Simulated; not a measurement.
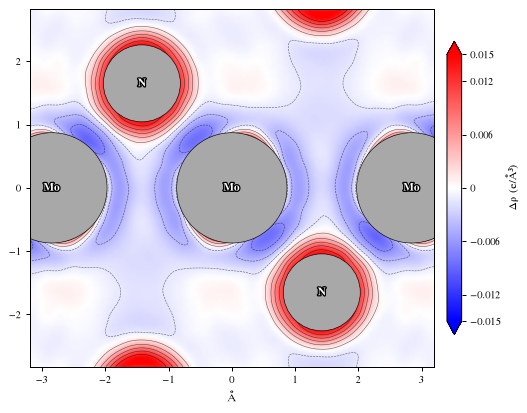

MoN. Difference of the valence pseudo-densities of two functionals at the same geometry, on the (110) plane of the calculation cell: PBE less LDA.

Both computed with an electronic-structure code (plane waves, PAW), on the same k-point mesh. Grey discs cover the atomic cores.

```
CELL_PARAMETERS angstrom
2.85921 0.00000 0.00000
-1.42960 2.47615 0.00000
0.00000 0.00000 5.68472
ATOMIC_POSITIONS crystal
Mo 0.00000 0.00000 0.00000
Mo 0.00000 0.00000 0.50000
N 0.66667 0.33333 0.25000
N 0.33333 0.66667 0.75000
```

Where does the change of functional move the electrons?

Answer. Against LDA, PBE gives less density around Mo (−0.005 e/Å³ on average at 1.1 Å from the nucleus), more density around N (+0.007 e/Å³ on average at 0.8 Å from the nucleus) and a change of −0.007 e/Å³ at the midpoint of Mo–N.

Wall time of the runs with 4 atoms in the input: LDA single point, 33 s; PBE cell relaxation, 35 s. They ran on one thread of Intel Xeon 6975P-C (Granite Rapids). Each time covers all that its run computed. The hosts were shared, and the program was a development build.
